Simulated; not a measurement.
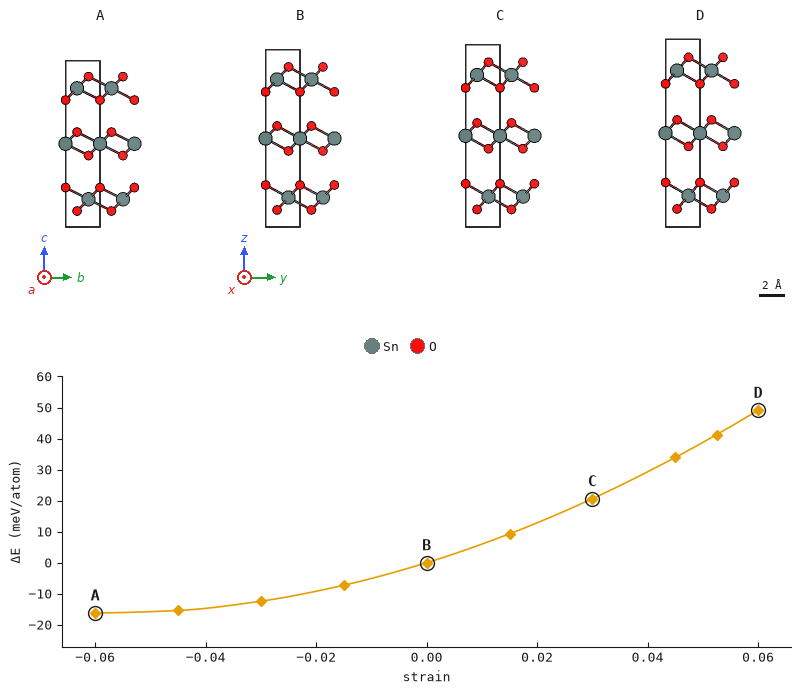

Energy scan for solid SnO$_{2}$ (R-3m), in which the cell is strained along z alone, with the atoms kept at their fractional coordinates. x, y and z are the Cartesian axes of the input. The lettered frames are marked on the plot. A ball-and-stick model of the conventional cell (3 times the calculation's cell), repeated 2 × 2 × 1 with one cell outlined, seen along the a axis. Lengths and directions refer to the drawn axes.

Method: DFT r2SCAN, scalar-relativistic, plane waves, PAW. Settings: plane-wave cutoff 500 eV; k-point mesh 12 × 12 × 12; occupations gaussian; smearing width 0.05 eV; no spin polarisation. Energies (free energies at the smearing named) are counted from the cell as listed in its source, which wasn't relaxed.

**What does the scan show?**

The lowest computed point lies at the strain −0.06 (−16.2 meV/atom). At the ends of the scan the energy is −16.2 meV/atom (−0.06) and 49.1 meV/atom (0.06). The unrelaxed reference is under a pressure of −7.2 GPa, which tilts the curve. The distortion keeps the space group R-3m. At the strain −0.06 the cell of the drawing goes c 14.402 → 13.538 Å.

Cost: 10 of the runs behind this (r2SCAN single point; inputs of 3 atoms) needed 12 to 37 s of wall time each (median 12 s), on one thread of Intel Xeon Platinum 8259CL (Skylake/Cascade Lake) or Intel Xeon at 2.7 GHz. The hosts were shared with other jobs. The program was a development build.
